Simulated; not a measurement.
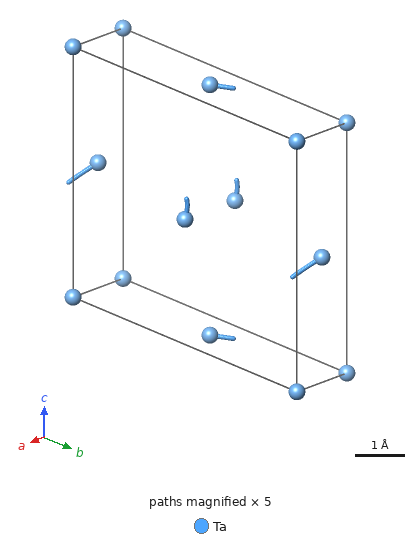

Molecular dynamics of a 4-atom cell of Ta (set up in Fm-3m), 40 fs long. Dots mark each atom's position at evenly spaced times, in the colour of its element; spheres stand at the starting positions. The excursions are magnified 5 times. Seen slightly off an axis in the reduced simulation cell.

Level of theory: DFT, LDA, all-electron LAPW, scalar-relativistic. Run with plane-wave cutoff 254 eV; k-point mesh 4 × 4 × 8; Fermi-Dirac smearing 0.08 eV; constant energy (NVE); velocities drawn for 800 K; time step 2 fs.

Input
```yaml
crystal:
  lattice:
    - [0.0, 4.22, 4.22]
    - [4.22, 0.0, 4.22]
    - [2.11, 2.11, 0.0]
  atoms:
    - { symbol: Ta, position: [0.0, 0.0, 0.0] }
    - { symbol: Ta, position: [0.0, 0.5, 0.0] }
    - { symbol: Ta, position: [0.5, 0.0, 0.0] }
    - { symbol: Ta, position: [0.5, 0.5, 0.0] }
kpoints:
  mp_grid: { grid: [4, 4, 8] }
scf:
  occupations: { method: fermi_dirac, width: 0.08 }
hamiltonian:
  xc: lda
  pseudopotentials: { kind: all_electron, lapw: { basis_error: 0.001 } }
output:
  forces: true
  stress: true
md:
  timestep: 2.0
  n_steps: 20
  ensemble: nve
  temperature: 800
  initial_velocities: maxwell_boltzmann
  seed: 888673
```

Command:
```bash
dft run input.yaml --threads 2 --pin off --max-ram 4096MiB --backend cpu --events-out ev --progress --plain --runs-dir out
```

Question: What do the traces tell about the motion?

Answer: Root-mean-square distances from the starting positions over the second half, with the common drift of all atoms taken out: Ta 0.08 Å. The run lasts only 40 fs, too short to tell vibration from diffusion. Over the second half the temperature averages 561 K (spread ±76 K). The potential energy still changes at the end, so equilibrium isn't shown. The potential energy in the second half lies on average 23.2 meV per atom above the first frame. The mean pressure there is −8.5 GPa.

Cost: 12 min on 2 threads of AMD EPYC 9R45 96-Core Processor (Zen 5), with other jobs on the host, peak memory 1.2 GiB.
